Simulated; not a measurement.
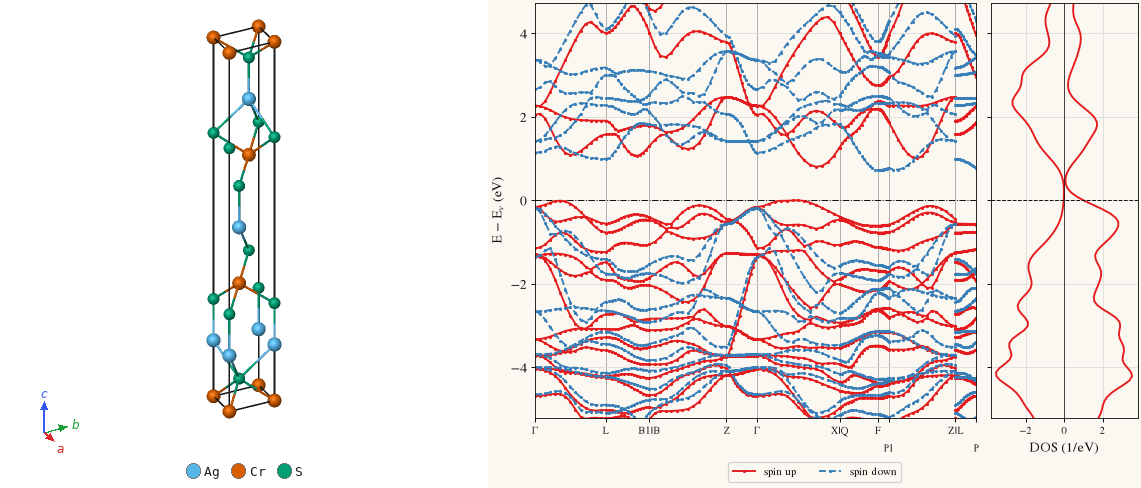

Band structure and density of states, beside the structure. Energies are counted from the top of the valence band. Spin-down states are drawn negative. The DOS curve is built from the levels of the k mesh with Gaussians 0.55 eV wide, which also blur the band edges; ripples of that width can come from the mesh.

System: CrAgS2, space group R3m, 4 atoms in the primitive cell; a = 3.497 Å, c = 20.481 Å (hexagonal axes).

PBE, built-in PAW, collinear spin, ferromagnetic start, no spin-orbit coupling, 9×9×9 k mesh, 420 eV cutoff.

> Is there a gap? Give its size, its kind and where the band edges lie.

A semiconductor. The gap along this path is 0.72 eV and indirect, from the valence-band top between Γ and X to the conduction-band bottom at F; the smallest direct gap within one spin is 0.90 eV, between Γ and X. The top filled level has spin up and the bottom empty one spin down.

> Is the cell magnetic? Give the net moment.

The two spin channels differ: the cell has a net moment of 3.0 μB, with spin up in the majority.

The run ends ferromagnetic, with 3.00 μB a cell. A cell with one magnetic atom can't hold antiferromagnetic order, which such compounds often take. LDA, GGA and most meta-GGA functionals understate gaps. In reduced coordinates of the cell that was run, L is (0.5, 0, 0), B1 is (0.5, 0.181, −0.181), B is (0.819, 0.5, 0.181), Z is (0.5, 0.5, 0.5), X is (0.341, 0, −0.341), Q is (0.659, 0.341, 0), F is (0.5, 0.5, 0), P1 is (0.659, 0.659, 0.181) and P is (0.819, 0.341, 0.341).

The PBE band structure behind this (4 atoms in its input) needed 14 s on 2 threads of AMD EPYC 9R45 (Zen 5), with a peak memory of 0.64 GiB. The command was `dft run input.yaml --threads 2 --pin off --max-ram 5632MiB --backend cpu --events-out ev --progress --plain --runs-dir out`. The host was shared, so the time is rough. The program was a development build.
